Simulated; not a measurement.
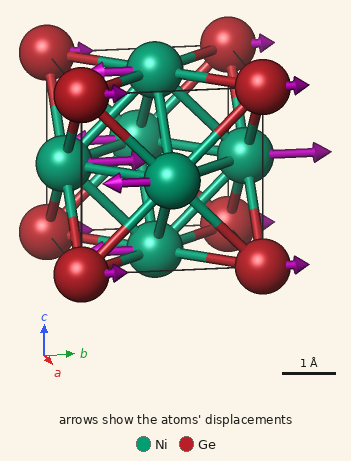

One vibrational mode of crystalline Ni3Ge at the zone centre. The purple arrows give the relative displacements of the atoms. Style: ball-and-stick. Shown: the cell of the calculation, slightly off an axis.

These are results of an electronic-structure code, DFT LDA, scalar-relativistic, plane waves, PAW, not measurements. Set-up: plane-wave cutoff 420 eV; k-point mesh 12 × 12 × 12; occupations fermi dirac; smearing width 0.15 eV; no spin polarisation.

The frequencies depend somewhat on the k-mesh and the smearing.

Describe the mode and give its frequency.

This is the T₁u mode (triply degenerate; one member of the set is drawn) at 305 cm⁻¹, the highest optical level, infrared-active by symmetry. All motion is along b; the kinetic energy is shared as Ni 92 %, Ge 8 %. In this calculation the crystal has no gap, so free carriers would screen its infrared response.

Limits of the set-up: an element that often carries a moment was run without spin polarisation.

Time and hardware: the LDA phonon run behind this needed 17 min of wall time on 4 threads of virtual AMD Turin (Zen 5), with a peak memory of 7.1 GiB. The host was shared with other jobs. The program was a development build.
